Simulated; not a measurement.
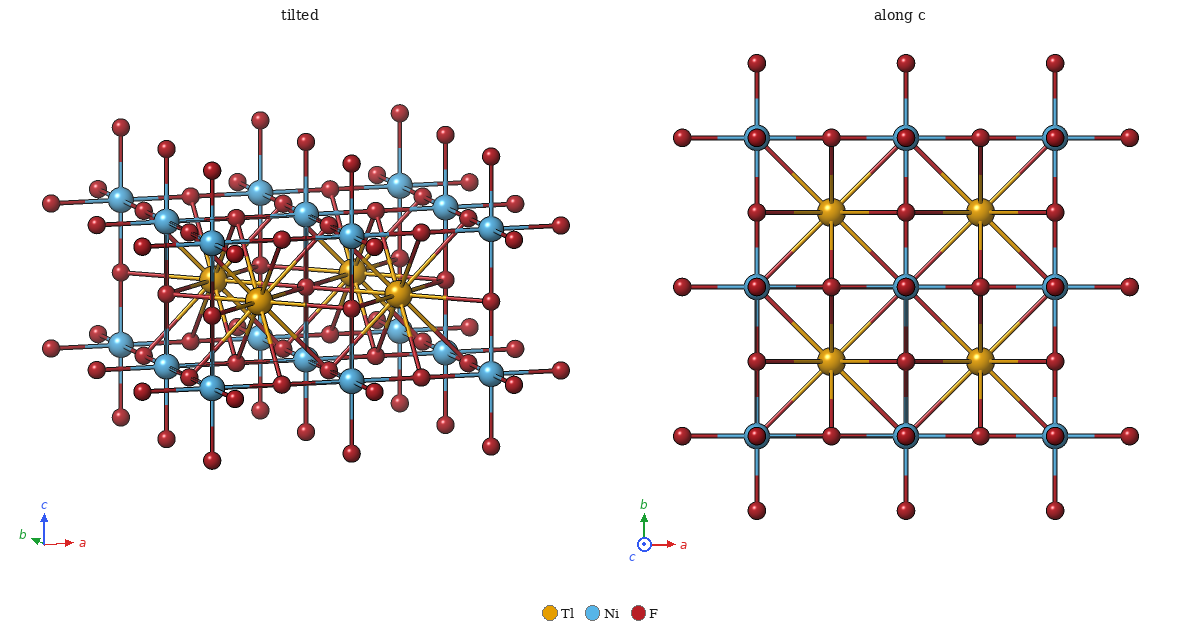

We look at a ball-and-stick model of the crystal slightly off an axis and along the c axis. A 2×2×1 array of cells is drawn; the conventional unit cell has the solid edges. Some neighbours outside the box are added.

Chemical formula TlNiF$_{3}$. Its lattice is primitive cubic, its space group Pm-3m (No. 221). The prototype is cubic perovskite. Cell content 1 Tl, 1 Ni, 3 F; Z = 1. Tl is coordinated by twelve F in a cuboctahedral arrangement. Ni is coordinated by six F in an octahedral arrangement. F is coordinated by four Tl and two Ni in a distorted octahedral arrangement. The bonds build a three-dimensional framework.

Starting structure: a structure listed in the Materials Project. Earlier steps of the study may have refined or changed the cell and positions. The program was used for an electronic-structure calculation on it.

At this level of theory the cell isn't at rest (compressed, at 10 GPa), so its distances can differ from those at equilibrium, the more so the softer the solid.

Cost: the PBE+U single point behind this (5 atoms in its input) needed 20 s on one thread of Arm Neoverse V1, with a peak memory of 0.62 GiB. The command was `dft run input.yaml --threads 1 --pin off --max-ram 2560MiB --backend cpu --events-out ev --progress --plain --runs-dir out`. The host was shared, and the program was a development build.
